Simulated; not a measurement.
## Energy of ZnS along a strain of the cell

System: ZnS (4 atoms in the cell).
Method: DFT r2SCAN, scalar-relativistic, plane waves, PAW, no spin polarisation.

The 9 runs differ only in the geometry, by a strain of the cell at fixed fractional positions. Against run 5, the strain is εxx = η. The structure derives from an entry of the Crystallography Open Database.

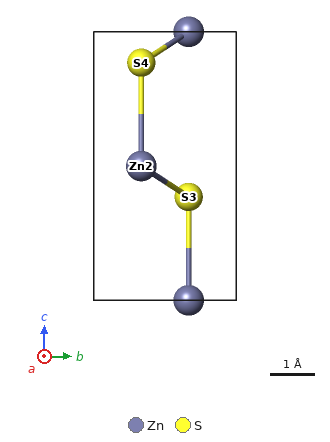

Figure 1. The structure of run 5 (ball-and-stick view of the cell of the calculation, along the a axis; atoms are numbered from 1 in the order of the input). An atom can appear more than once, as a periodic image.

## Input of run 5
```yaml
crystal:
  lattice:
    - [3.8491087694, 0.0, 0.0]
    - [-1.9245543847, 3.3004217586, 0.0]
    - [0.0, 0.0, 6.234]
  atoms:
    - { symbol: Zn, position: [0.3333333333, 0.6666666667, 0.0] }
    - { symbol: Zn, position: [0.6666666667, 0.3333333333, 0.5] }
    - { symbol: S, position: [0.3333333333, 0.6666666667, 0.385] }
    - { symbol: S, position: [0.6666666667, 0.3333333333, 0.885] }
basis:
  ecutwfc: 500
kpoints:
  mp_grid: { grid: [6, 6, 4] }
hamiltonian:
  xc: r2scan
scf:
  occupations: { method: gaussian, width: 0.05 }
output:
  forces: true
  stress: true
  eigenvalues: true
```

Command:
```bash
dft run input.yaml --threads 1 --pin off --max-ram 2560MiB --backend cpu --events-out ev --progress --plain --runs-dir out
```

Run 8 differs from it as follows:
```diff
-    - [3.8491087694, 0.0, 0.0]
-    - [-1.9245543847, 3.3004217586, 0.0]
+    - [3.9443837389, 0.0, 0.0]
+    - [-1.9721918695, 3.3004217586, 0.0]
```

## Results, with one run withheld

```csv
run,strain parameter η (%),"free energy per atom, from the lowest run given (meV)",pressure (GPa),gap on the mesh (eV)
1,−4.9505,22.28,4.00,2.86
2,−3.9604,12.93,2.92,2.86
3,−2.9703,6.21,1.92,2.85
4,−1.9802,1.94,0.99,2.84
5,0.0000,0.00,−0.67,2.76
6,0.9901,2.00,−1.41,2.70
7,1.9802,5.76,−2.10,2.64
8,2.4752,?,?,?
9,2.9703,11.16,−2.73,2.58
```

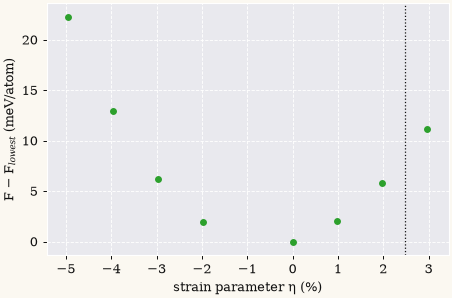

Figure 2. Free energy per atom of the runs given; the dotted line marks run 8.

What should run 8 give?

A cubic polynomial in the coordinate, fitted to the 8 runs given, misses them by at most 0.02 meV per atom. With x = η + 0.9901, it reads F = −0.090872 − 0.95116 x + 1.0712 x² − 0.02888 x³ (meV per atom). At run 8 it gives 8.27 meV per atom, and the run itself gives 8.27. The fit has its minimum at η = −0.5379 %. The gap on the mesh lies between 2.58 eV (run 9) and 2.86 eV (run 2); run 8 has 2.61 eV. These are gaps of this functional on this mesh, which can miss the band edges; they aren't the measured gap.

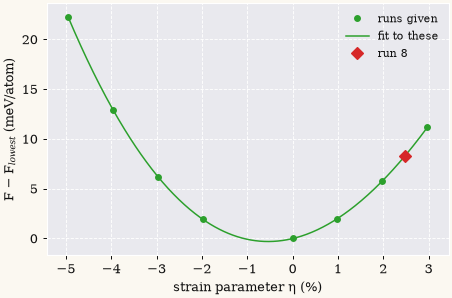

Figure 3. The fit and the withheld run.

## Output, shortened to warnings, some set-up lines, iterations and results (run 8)
```
Basis set: ecut = 500 eV, 2025 PW (Γ), exchange–correlation on 120×120×192 points (64 copies of the dense FFT grid, shifted against one another)
Symmetry: 4 space group operations
k-points: 39 of 144 (time reversal used)
Initial density: superposition of atomic densities (neutral atoms: chi_scale 0, normalization atom), corrected by the library's trained network
[...]
SCF iter   1: F=—  HF=-8466.839288 eV  |F-HF|=—  |Δ(HF+E_count)|=         —  Δρ=1.53e-2  dr2=9.25e-2  dr2_τ=1.19e-2  ethr=1.77e-3  ⟨swp⟩=6.1  Hψ=4112  notcnv=0
SCF iter   2: F=—  HF=-8466.836788 eV  |F-HF|=—  |Δ(HF+E_count)|=   2.50e-3  Δρ=2.40e-3  dr2=2.95e-3  dr2_τ=5.13e-4  ethr=2.57e-4  ⟨swp⟩=2.2  Hψ=1961  notcnv=0
SCF iter   3: F=—  HF=-8466.833655 eV  |F-HF|=—  |Δ(HF+E_count)|=   3.13e-3  Δρ=3.23e-3  dr2=3.95e-3  dr2_τ=2.81e-5  ethr=8.21e-6  ⟨swp⟩=2.0  Hψ=1629  notcnv=0
SCF iter   4: F=—  HF=-8466.833367 eV  |F-HF|=—  |Δ(HF+E_count)|=   2.89e-4  Δρ=7.21e-4  dr2=2.25e-4  dr2_τ=6.91e-6  ethr=8.21e-6  ⟨swp⟩=2.0  Hψ=1299  notcnv=0
SCF iter   5: F=—  HF=-8466.833404 eV  |F-HF|=—  |Δ(HF+E_count)|=   3.76e-5  Δρ=1.65e-4  dr2=1.75e-5  dr2_τ=4.88e-7  ethr=6.24e-7  ⟨swp⟩=2.0  Hψ=1561  notcnv=0
SCF iter   6: F=—  HF=-8466.833414 eV  |F-HF|=—  |Δ(HF+E_count)|=   9.76e-6  Δρ=4.23e-5  dr2=9.11e-7  dr2_τ=5.81e-9  ethr=4.86e-8  ⟨swp⟩=2.0  Hψ=1560  notcnv=0
SCF iter   7: F=-8466.833415 eV  HF=-8466.833415 eV  |F-HF|=1.02e-8  |Δ(HF+E_count)|=   4.60e-7  Δρ=5.81e-6  dr2=3.23e-8  dr2_τ=7.36e-10  ethr=2.78e-10  ⟨swp⟩=6.0  Hψ=4383  …
SCF 1 converged in 7 iterations: F = -8466.833415 eV  dr2 = 3.23e-8
SCF converged after 7 iterations
Free energy (F): -8466.833415 eV
Harris-Foulkes:  -8466.833415 eV  (|F-HF|=1.02e-8)
Internal energy: -8466.833415 eV  (E = F + TS)
E sigma→0 (E₀):  -8466.833415 eV
Fermi energy:    6.490885 eV
--- Per-component energies (eV) ---
  E_band       = -14.682115
  E_kinetic    = 473.385742
  E_local      = -4137.493362  (includes V_loc(G=0)·N_el)
  E_nonlocal   = 1293.989015
  E_hartree    = 1734.821031
  E_xc         = -430.496939
  E_vxc        = -294.932686  (∫ρ·V_xc dr)
  E_paw        = -4920.855113  (= ΣΔE_a)
  E_vpaw       = -833.869228  (= ΣTr[D̂ρ^β])
  E_aug_tail   = -0.000126  (compensation charges beyond the density's cutoff)
  E_vtau       = 14.592889  (kinetic-family band-sum trace: ∫τ·v_τ [+ j·A + Jᵃ·Aᵃ] dr)
  E_ewald      = -2479.598891
  E_core_change = -0.584771  (= ΣΔE_core)
  E_smearing   = -0.000000  (= −TS)
  E_closure    = -0.000000  (closes the sum)
  Σ components = -8466.833415   (vs F -8466.833415, Δ=0.00e0)
--- Forces (eV/Å), atoms counted from 1 ---
  atom   1  Zn     0.00000000    -0.15277716     0.21961812
  atom   2  Zn    -0.00000000     0.15277716     0.21961812
  atom   3  S      0.00000000    -0.20752853    -0.21963909
  atom   4  S     -0.00000000     0.20752853    -0.21963909
  max |Σ_I F_I| component: 4.19e-5 eV/Å
--- Stress (GPa, compression-positive) ---
       -4.414892      -0.000000      -0.000000
       -0.000000      -0.731798       0.000000
       -0.000000       0.000000      -2.107050
  P = ⅓ Tr σ = -2.4179 GPa (-24.179 kbar)
```

Run times: 9 timed runs behind this (r2SCAN single point; inputs of 4 atoms) took 28 to 31 s of wall time each (median 28 s), on one thread of Intel Xeon at 2.5 GHz (Skylake/Cascade Lake). The hosts were shared, so the times are rough. The program was a development build.
